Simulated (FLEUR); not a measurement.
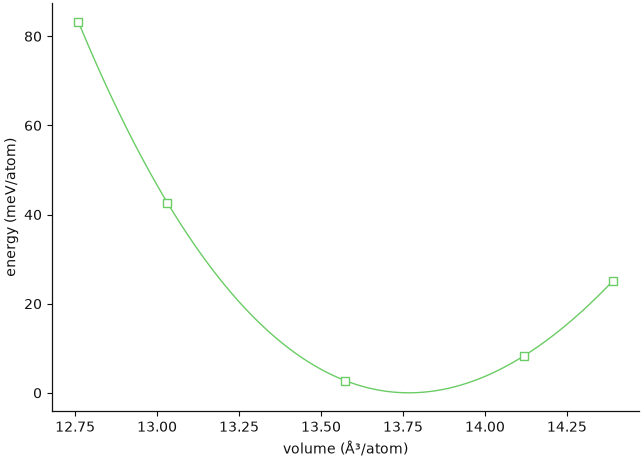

The figure shows the energy against volume.

Method: all-electron LAPW DFT, no spin polarisation; energies at scaled volumes of the given cell, shape and fractions fixed, counted from the fit's minimum, third-order Birch-Murnaghan fit (FLEUR MaX-R8.1 (later development tree)). Level: PBE.

### For which of these solids was it computed?
A. Ru, P6_3/mmc (No. 194)
B. Li, Fm-3m (No. 225)
C. TaN, P-6m2 (No. 187)

A, Ru: energy from 2.71 meV/atom to 83.20 meV/atom, V0 13.77 Å³/atom, B0 312 GPa. The others give: TaN, energy from 0.35 meV/atom to 70.28 meV/atom, V0 10.93 Å³/atom, B0 335 GPa; Li, energy from 0.06 meV/atom to 10.41 meV/atom, V0 20.24 Å³/atom, B0 13.8 GPa.

For Ru, limits of the calculation: the atomic fractions, and in a volume scan the shape, are frozen while scaling, which makes layered, chain and framework solids too stiff.

For TaN, limits of the calculation: the atomic fractions, and in a volume scan the shape, are frozen while scaling, which makes layered, chain and framework solids too stiff.
